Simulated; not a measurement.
## Geometry relaxation of TiC (part 3 of 3)

TiC (slab, 32 atoms in the cell); DFT PBE+D3(BJ), scalar-relativistic, plane waves, PAW, no spin polarisation; cutoff 420 eV, 3×3×1 k-mesh, Gaussian smearing of 0.1 eV. The structure derives from an entry of the Crystallography Open Database. The input holds or restrains some coordinates. It belongs to a series of runs on one base structure; here: clean slab, lower planes held.

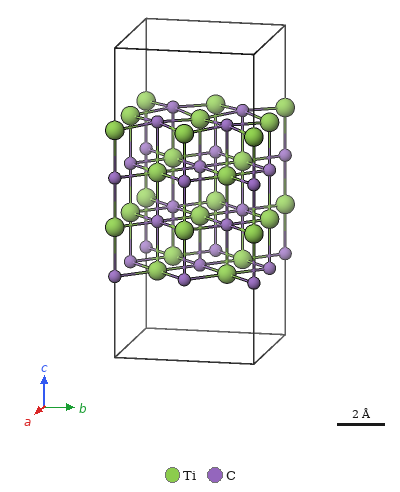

**Figure 1.** The geometry at step 3 of the log (ball-and-stick view of the cell of the calculation, with the vacuum cut short, seen slightly off an axis).

Log, continued
```
  k-point 0: bands = ["-53.3180", "-53.2835", "-53.2835", "-53.2568", "-53.2408", "-53.1852", "-53.1852", "-53.1832", "-53.1826", "-53.1826", "-53.1575", "-53.1549", "-53.0838", "-53.0649", "-53.0649", "-53.0381", "-29.8485", "-29.8485", "-29.8311", "-29.8113", "-29.8113", "-29.7318", "-29.7318", "-29.7183", "-29.6965", "-29.6940", "-29.6940", "-29.6606", "-29.6606", "-29.6271", "-29.6271", "-29.5266", "-29.5214", "-29.5214", "-29.5172", "-29.5172", "-29.5145", "-29.4933", "-29.4933", "-29.4800", "-29.4676", "-29.4473", "-29.4473", "-29.3805", "-29.3805", "-29.3780", "-29.3780", "-29.3608", "-29.3608", "-29.3467", "-29.3420", "-29.3420", "-29.3354", "-29.3354", "-29.3292", "-29.3292", "-29.3181", "-29.3181", "-29.3111", "-29.3111", "-29.1423", "-29.1423", "-29.1157", "-29.1157", "-8.8739", "-7.8838", "-7.0055", "-6.8463", "-6.7537", "-6.7255", "-6.2002", "-6.2002", "-6.1684", "-6.1684", "-6.0804", "-5.9126", "-5.4397", "-5.4397", "-5.2656", "-5.2656", "-2.1925", "-2.1925", "-2.1086", "-2.1086", "-1.2518", "-1.2518", "-1.0841", "-1.0841", "-0.3369", "-0.1374", "-0.1374", "0.1812", "0.2487", "0.2487", "0.3473", "0.3473", "0.3818", "0.3818", "0.4452", "0.4452", "0.4472", "0.4472", "0.8271", "0.8271", "0.8488", "0.8488", "0.9454", "0.9454", "1.0244", "1.0244", "1.0591", "1.0591", "1.1736", "1.2325", "1.2967", "1.7387", "2.2611", "2.2697", "2.2697", "2.4228", "2.8393", "2.8393", "2.9950", "2.9950", "3.0736", "3.0736", "3.1559", "3.2185", "3.3716", "3.6405", "3.6405", "3.7937", "4.5420", "4.5902", "4.5902", "4.8986", "4.8986", "5.0232", "5.0232", "5.1074", "5.4580", "5.4786", "5.4786", "5.5697", "5.5697", "5.6172", "5.6172", "5.6658", "5.6658", "5.8265", "6.0216", "6.0216", "6.0583", "6.1228", "6.1228", "6.1314", "6.2653", "6.2653", "6.2890", "6.2890"]
  k-point 1: bands = ["-53.3094", "-53.2922", "-53.2769", "-53.2635", "-53.2302", "-53.2058", "-53.1799", "-53.1783", "-53.1761", "-53.1757", "-53.1644", "-53.1618", "-53.0790", "-53.0696", "-53.0582", "-53.0448", "-29.8232", "-29.8224", "-29.8177", "-29.7790", "-29.7670", "-29.7366", "-29.7196", "-29.6959", "-29.6958", "-29.6822", "-29.6667", "-29.6663", "-29.6495", "-29.5941", "-29.5936", "-29.5793", "-29.5348", "-29.5225", "-29.5223", "-29.5218", "-29.4986", "-29.4901", "-29.4755", "-29.4462", "-29.4422", "-29.4356", "-29.4340", "-29.4277", "-29.4078", "-29.4010", "-29.3892", "-29.3850", "-29.3816", "-29.3799", "-29.3775", "-29.3692", "-29.3467", "-29.3464", "-29.3360", "-29.3232", "-29.3118", "-29.3091", "-29.3034", "-29.2838", "-29.2011", "-29.1809", "-29.1357", "-29.1223", "-8.4572", "-7.4904", "-7.3665", "-6.6490", "-6.6123", "-6.5837", "-6.5308", "-6.4923", "-6.3334", "-6.3032", "-5.9240", "-5.9088", "-5.7551", "-5.7322", "-5.6029", "-5.4308", "-1.7479", "-1.6890", "-1.4009", "-1.3860", "-0.9031", "-0.7403", "-0.6810", "-0.6728", "-0.4605", "-0.3852", "-0.2278", "-0.0756", "-0.0755", "0.0254", "0.4059", "0.4420", "0.4590", "0.5321", "0.6422", "0.6515", "0.6856", "0.7292", "0.7816", "0.7881", "0.8391", "0.8740", "1.0930", "1.1156", "1.1677", "1.1743", "1.2937", "1.3217", "1.3568", "1.3934", "1.4171", "1.4364", "1.5324", "1.6953", "1.7285", "1.8113", "1.9668", "1.9884", "2.0556", "2.1194", "2.2068", "2.3517", "2.6181", "2.8863", "3.7370", "3.7915", "4.0572", "4.2231", "4.3512", "4.5903", "4.6173", "4.6323", "4.6586", "4.9867", "5.0038", "5.0758", "5.1074", "5.1594", "5.2610", "5.3358", "5.4267", "5.5480", "5.6203", "5.6322", "5.6708", "5.6881", "6.0966", "6.1191", "6.1250", "6.1671", "6.1884", "6.2015", "6.2509", "6.2902", "6.3069", "6.3560"]
  k-point 2: bands = ["-53.3013", "-53.2850", "-53.2850", "-53.2707", "-53.2200", "-53.1970", "-53.1970", "-53.1777", "-53.1761", "-53.1711", "-53.1711", "-53.1625", "-53.0738", "-53.0634", "-53.0634", "-53.0510", "-29.8050", "-29.8019", "-29.8019", "-29.7667", "-29.7119", "-29.7119", "-29.6800", "-29.6769", "-29.6721", "-29.6721", "-29.6612", "-29.6119", "-29.6114", "-29.5924", "-29.5898", "-29.5898", "-29.5656", "-29.5485", "-29.5485", "-29.5190", "-29.4750", "-29.4655", "-29.4595", "-29.4572", "-29.4572", "-29.4437", "-29.4423", "-29.4402", "-29.4342", "-29.4342", "-29.4144", "-29.4144", "-29.3983", "-29.3779", "-29.3779", "-29.3625", "-29.3622", "-29.3622", "-29.3541", "-29.3458", "-29.3070", "-29.2912", "-29.2865", "-29.2865", "-29.1978", "-29.1931", "-29.1859", "-29.1859", "-8.0989", "-7.2038", "-7.2038", "-7.1610", "-6.8804", "-6.4022", "-6.4022", "-6.3876", "-6.3838", "-6.2918", "-5.9516", "-5.9355", "-5.9355", "-5.7147", "-5.7044", "-5.7044", "-1.2246", "-1.2246", "-1.1402", "-1.1402", "-0.9187", "-0.7929", "-0.5394", "-0.3397", "-0.3397", "-0.2931", "-0.2145", "-0.2145", "-0.1950", "-0.0553", "0.3777", "0.4540", "0.4540", "0.5711", "0.5711", "0.5764", "0.6466", "0.6864", "0.7443", "0.7443", "0.8206", "0.8206", "1.0545", "1.0750", "1.1063", "1.1350", "1.1402", "1.1801", "1.2069", "1.2069", "1.3395", "1.3482", "1.3482", "1.5633", "1.6114", "1.7144", "1.7144", "1.8375", "1.9215", "1.9215", "2.1132", "2.2483", "2.3881", "2.6432", "3.0609", "3.8261", "3.9086", "3.9086", "4.7198", "4.8003", "4.8789", "4.8789", "4.9001", "4.9357", "4.9381", "5.1974", "5.4849", "5.4849", "5.7364", "5.7392", "5.7392", "5.7758", "5.8175", "5.8175", "5.8736", "5.9367", "5.9461", "5.9474", "6.0993", "6.0993", "6.1384", "6.1384", "6.2692", "6.2692", "6.4472", "6.4695"]
--- Relaxed structure (5 steps of the walk, 5 accepted, 0 SCFs on fresh bases) ---
  F+E_penalty+E_count = -44039.37357198 eV   max|allowed force component| = 1.363e-2 eV/Å
  atoms:
    - { symbol: Ti, position: [0.25, 0.25, 0.35655780960000005] }
    - { symbol: Ti, position: [0.25, 0.7500000000000001, 0.35655780960000005] }
    - { symbol: Ti, position: [0.7500000000000001, 0.25, 0.35655780960000005] }
    - { symbol: Ti, position: [0.7500000000000001, 0.7500000000000001, 0.35655780960000005] }
    - { symbol: C, position: [0.5, 0.5, 0.35655780960000005] }
    - { symbol: C, position: [0.5, 0.0, 0.35655780960000005] }
    - { symbol: C, position: [0.0, 0.5, 0.35655780960000005] }
    - { symbol: C, position: [0.0, 0.0, 0.35655780960000005] }
    - { symbol: Ti, position: [0.5, 0.5, 0.4521859365] }
    - { symbol: Ti, position: [0.5, 0.0, 0.4521859365] }
    - { symbol: Ti, position: [0.0, 0.5, 0.4521859365] }
    - { symbol: Ti, position: [0.0, 0.0, 0.4521859365] }
    - { symbol: C, position: [0.7500000000000001, 0.7500000000000001, 0.4521859365] }
    - { symbol: C, position: [0.7500000000000001, 0.25, 0.4521859365] }
    - { symbol: C, position: [0.25, 0.7500000000000001, 0.4521859365] }
    - { symbol: C, position: [0.25, 0.25, 0.4521859365] }
    - { symbol: Ti, position: [0.7500000000000001, 0.7500000000000001, 0.5468691862524817] }
    - { symbol: Ti, position: [0.7500000000000001, 0.25, 0.5468691862524817] }
    - { symbol: Ti, position: [0.25, 0.7500000000000001, 0.5468691862524817] }
    - { symbol: Ti, position: [0.25, 0.25, 0.5468691862524817] }
    - { symbol: C, position: [8.529003291537117e-35, 3.570280447620189e-35, 0.5476255675670545] }
    - { symbol: C, position: [1.170258591164395e-34, 0.5, 0.5476255675670545] }
    - { symbol: C, position: [0.5, 1.2297632652913984e-34, 0.5476255675670545] }
    - { symbol: C, position: [0.5, 0.5, 0.5476255675670545] }
    - { symbol: Ti, position: [1.3329047004448704e-33, 1.4281121790480755e-34, 0.6402363838804287] }
    - { symbol: Ti, position: [5.395090454181618e-34, 0.5, 0.6402363838804287] }
    - { symbol: Ti, position: [0.5, 2.0628287030694425e-34, 0.6402363838804287] }
    - { symbol: Ti, position: [0.5, 0.5, 0.6402363838804287] }
    - { symbol: C, position: [0.25, 0.25, 0.6458485905579505] }
    - { symbol: C, position: [0.25, 0.7500000000000001, 0.6458485905579505] }
    - { symbol: C, position: [0.7500000000000001, 0.25, 0.6458485905579505] }
    - { symbol: C, position: [0.7500000000000001, 0.7500000000000001, 0.6458485905579505] }
```

Trajectory as extended XYZ (Å, eV, eV/Å), 3 of the 5 frames kept, from step=1 to step=5
```
32
Lattice="6.0686 0.0000 0.0000 0.0000 6.0686 0.0000 0.0000 0.0000 22.4368" Properties=species:S:1:pos:R:3:forces:R:3 step=1 energy=-44039.02712
Ti    1.5172    1.5172    8.0000    0.0000   0.0000   1.4348
Ti    1.5172    4.5515    8.0000    0.0000   0.0000   1.4348
Ti    4.5515    1.5172    8.0000    0.0000   0.0000   1.4348
Ti    4.5515    4.5515    8.0000    0.0000   0.0000   1.4348
C     3.0343    3.0343    8.0000    0.0000   0.0000  -1.1129
C     3.0343    0.0000    8.0000    0.0000   0.0000  -1.1129
C     0.0000    3.0343    8.0000    0.0000   0.0000  -1.1129
C     0.0000    0.0000    8.0000    0.0000   0.0000  -1.1129
Ti    3.0343    3.0343   10.1456    0.0000   0.0000   0.2678
Ti    3.0343    0.0000   10.1456    0.0000   0.0000   0.2678
Ti    0.0000    3.0343   10.1456    0.0000   0.0000   0.2678
Ti    0.0000    0.0000   10.1456    0.0000   0.0000   0.2678
C     4.5515    4.5515   10.1456    0.0000   0.0000  -0.4472
C     4.5515    1.5172   10.1456    0.0000   0.0000  -0.4472
C     1.5172    4.5515   10.1456    0.0000   0.0000  -0.4472
C     1.5172    1.5172   10.1456    0.0000   0.0000  -0.4472
Ti    4.5515    4.5515   12.2912    0.0000   0.0000  -0.2678
Ti    4.5515    1.5172   12.2912    0.0000   0.0000  -0.2678
Ti    1.5172    4.5515   12.2912    0.0000   0.0000  -0.2678
Ti    1.5172    1.5172   12.2912    0.0000   0.0000  -0.2678
C     0.0000    0.0000   12.2912    0.0000   0.0000   0.4472
C     0.0000    3.0343   12.2912    0.0000   0.0000   0.4472
C     3.0343    0.0000   12.2912    0.0000   0.0000   0.4472
C     3.0343    3.0343   12.2912    0.0000   0.0000   0.4472
Ti    0.0000    0.0000   14.4368    0.0000   0.0000  -1.4348
Ti    0.0000    3.0343   14.4368    0.0000   0.0000  -1.4348
Ti    3.0343    0.0000   14.4368    0.0000   0.0000  -1.4348
Ti    3.0343    3.0343   14.4368    0.0000   0.0000  -1.4348
C     1.5172    1.5172   14.4368    0.0000   0.0000   1.1129
C     1.5172    4.5515   14.4368    0.0000   0.0000   1.1129
C     4.5515    1.5172   14.4368    0.0000   0.0000   1.1129
C     4.5515    4.5515   14.4368    0.0000   0.0000   1.1129
32
Lattice="6.0686 0.0000 0.0000 0.0000 6.0686 0.0000 0.0000 0.0000 22.4368" Properties=species:S:1:pos:R:3:forces:R:3 step=3 energy=-44039.37061
Ti    1.5172    1.5172    8.0000    0.0000   0.0000   1.5173
Ti    1.5172    4.5515    8.0000    0.0000   0.0000   1.5173
Ti    4.5515    1.5172    8.0000    0.0000   0.0000   1.5173
Ti    4.5515    4.5515    8.0000    0.0000   0.0000   1.5173
C     3.0343    3.0343    8.0000    0.0000   0.0000  -1.2193
C     3.0343    0.0000    8.0000    0.0000   0.0000  -1.2193
C     0.0000    3.0343    8.0000    0.0000   0.0000  -1.2193
C     0.0000    0.0000    8.0000    0.0000   0.0000  -1.2193
Ti    3.0343    3.0343   10.1456    0.0000   0.0000   0.1574
Ti    3.0343    0.0000   10.1456    0.0000   0.0000   0.1574
Ti    0.0000    3.0343   10.1456    0.0000   0.0000   0.1574
Ti    0.0000    0.0000   10.1456    0.0000   0.0000   0.1574
C     4.5515    4.5515   10.1456    0.0000   0.0000  -0.4365
C     4.5515    1.5172   10.1456    0.0000   0.0000  -0.4365
C     1.5172    4.5515   10.1456    0.0000   0.0000  -0.4365
C     1.5172    1.5172   10.1456    0.0000   0.0000  -0.4365
Ti    4.5515    4.5515   12.2768    0.0000   0.0000  -0.1513
Ti    4.5515    1.5172   12.2768    0.0000   0.0000  -0.1513
Ti    1.5172    4.5515   12.2768    0.0000   0.0000  -0.1513
Ti    1.5172    1.5172   12.2768    0.0000   0.0000  -0.1513
C     0.0000    0.0000   12.2835    0.0000   0.0000   0.0776
C     0.0000    3.0343   12.2835    0.0000   0.0000   0.0776
C     3.0343    0.0000   12.2835    0.0000   0.0000   0.0776
C     3.0343    3.0343   12.2835    0.0000   0.0000   0.0776
Ti    0.0000    0.0000   14.3622    0.0000   0.0000   0.0028
Ti    0.0000    3.0343   14.3622    0.0000   0.0000   0.0028
Ti    3.0343    0.0000   14.3622    0.0000   0.0000   0.0028
Ti    3.0343    3.0343   14.3622    0.0000   0.0000   0.0028
C     1.5172    1.5172   14.4841    0.0000   0.0000   0.0522
C     1.5172    4.5515   14.4841    0.0000   0.0000   0.0522
C     4.5515    1.5172   14.4841    0.0000   0.0000   0.0522
C     4.5515    4.5515   14.4841    0.0000   0.0000   0.0522
32
Lattice="6.0686 0.0000 0.0000 0.0000 6.0686 0.0000 0.0000 0.0000 22.4368" Properties=species:S:1:pos:R:3:forces:R:3 step=5 energy=-44039.37357
Ti    1.5172    1.5172    8.0000    0.0000   0.0000   1.5145
Ti    1.5172    4.5515    8.0000    0.0000   0.0000   1.5145
Ti    4.5515    1.5172    8.0000    0.0000   0.0000   1.5145
Ti    4.5515    4.5515    8.0000    0.0000   0.0000   1.5145
C     3.0343    3.0343    8.0000    0.0000   0.0000  -1.2125
C     3.0343    0.0000    8.0000    0.0000   0.0000  -1.2125
C     0.0000    3.0343    8.0000    0.0000   0.0000  -1.2125
C     0.0000    0.0000    8.0000    0.0000   0.0000  -1.2125
Ti    3.0343    3.0343   10.1456    0.0000   0.0000   0.1472
Ti    3.0343    0.0000   10.1456    0.0000   0.0000   0.1472
Ti    0.0000    3.0343   10.1456    0.0000   0.0000   0.1472
Ti    0.0000    0.0000   10.1456    0.0000   0.0000   0.1472
C     4.5515    4.5515   10.1456    0.0000   0.0000  -0.4571
C     4.5515    1.5172   10.1456    0.0000   0.0000  -0.4571
C     1.5172    4.5515   10.1456    0.0000   0.0000  -0.4571
C     1.5172    1.5172   10.1456    0.0000   0.0000  -0.4571
Ti    4.5515    4.5515   12.2700    0.0000   0.0000   0.0136
Ti    4.5515    1.5172   12.2700    0.0000   0.0000   0.0136
Ti    1.5172    4.5515   12.2700    0.0000   0.0000   0.0136
Ti    1.5172    1.5172   12.2700    0.0000   0.0000   0.0136
C     0.0000    0.0000   12.2869    0.0000   0.0000  -0.0058
C     0.0000    3.0343   12.2869    0.0000   0.0000  -0.0058
C     3.0343    0.0000   12.2869    0.0000   0.0000  -0.0058
C     3.0343    3.0343   12.2869    0.0000   0.0000  -0.0058
Ti    0.0000    0.0000   14.3648    0.0000   0.0000   0.0132
Ti    0.0000    3.0343   14.3648    0.0000   0.0000   0.0132
Ti    3.0343    0.0000   14.3648    0.0000   0.0000   0.0132
Ti    3.0343    3.0343   14.3648    0.0000   0.0000   0.0132
C     1.5172    1.5172   14.4907    0.0000   0.0000  -0.0132
C     1.5172    4.5515   14.4907    0.0000   0.0000  -0.0132
C     4.5515    1.5172   14.4907    0.0000   0.0000  -0.0132
C     4.5515    4.5515   14.4907    0.0000   0.0000  -0.0132
```

Results in brief

- outcome: converged under the restraints of the input
- electrons treated: 256
- free energy: −44039.3736 eV
- work function, top face: 4.56 eV
- work function, bottom face: 4.11 eV
- Fermi energy: 3.094 eV
- gap on the k-point mesh: none (metallic)
- final volume: 826.31 Å³
- work function (upper face): 4.56 eV
- largest force (length of the vector) at the end, held atoms and coordinates included: 1.514 eV/Å
- hardware: 4 threads of AMD EPYC (Zen 3), 32 GiB of memory available, shared host
- wall time: 49 s (CPU time 3.2 min)
- peak memory: 1.9 GiB

Remarks

Warnings of the run: the exchange-correlation potential is rough where the density is thin.
